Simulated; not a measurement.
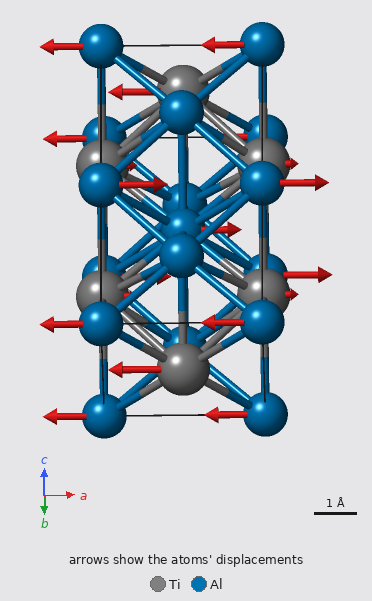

The lowest optical mode of crystalline Ti$_{3}$Al$_{5}$, space group Pmmm (No. 47), at the zone centre. The red arrows give the relative displacements of the atoms. The picture is a ball-and-stick view of the cell of the calculation, seen from a free direction.

The calculation used an electronic-structure code, DFT LDA, scalar-relativistic, plane waves, PAW.

Input file:
```yaml
crystal:
  lattice:
    - [3.8521241995, 0.0, 0.0]
    - [0.0, 3.9557884039, 0.0]
    - [0.0, 0.0, 7.9889717528]
  atoms:
    - { symbol: Ti, position: [0.0, 0.5, 0.2646126191] }
    - { symbol: Ti, position: [0.0, 0.5, 0.7353873809] }
    - { symbol: Ti, position: [0.5, 0.5, 0.0] }
    - { symbol: Al, position: [0.0, 0.0, 0.0] }
    - { symbol: Al, position: [0.0, 0.0, 0.5] }
    - { symbol: Al, position: [0.5, 0.5, 0.5] }
    - { symbol: Al, position: [0.5, 0.0, 0.2418838216] }
    - { symbol: Al, position: [0.5, 0.0, 0.7581161784] }
basis:
  ecutwfc: 420
kpoints:
  mp_grid: { grid: [10, 10, 6] }
hamiltonian:
  xc: lda
scf:
  occupations: { method: fermi_dirac, width: 0.15 }
output:
  eigenvalues: true
phonons:
  method: dfpt
  eigenvectors: true
```

Launched with:
```bash
dft run input.yaml --threads 4 --pin off --max-ram 12288MiB --backend cpu --events-out ev --progress --plain --runs-dir out
```

The frequencies depend somewhat on the k-mesh and the smearing.

### Is the structure stable against all modes at this point?

Yes: this softest mode has a real frequency, and so have all others here. That speaks for this wave vector alone: the rest of the zone isn't judged here. This is the B₃u mode at 183 cm⁻¹, the lowest optical level, infrared-active by symmetry. The Al (2s) atoms hardly move; the Ti (1f) and Al (1a) sublattices move against the Al (1c) and Al (1h) and Ti (2r) sublattices, along a; the kinetic energy is shared as Al 51 %, Ti 49 %. In this calculation the crystal has no gap, so free carriers would screen its infrared response.

Time and hardware: the LDA phonon run behind this took 5.3 min of wall time on 4 threads of Arm Neoverse V2, with a peak memory of 2.3 GiB. The host was shared, and the program was a development build.
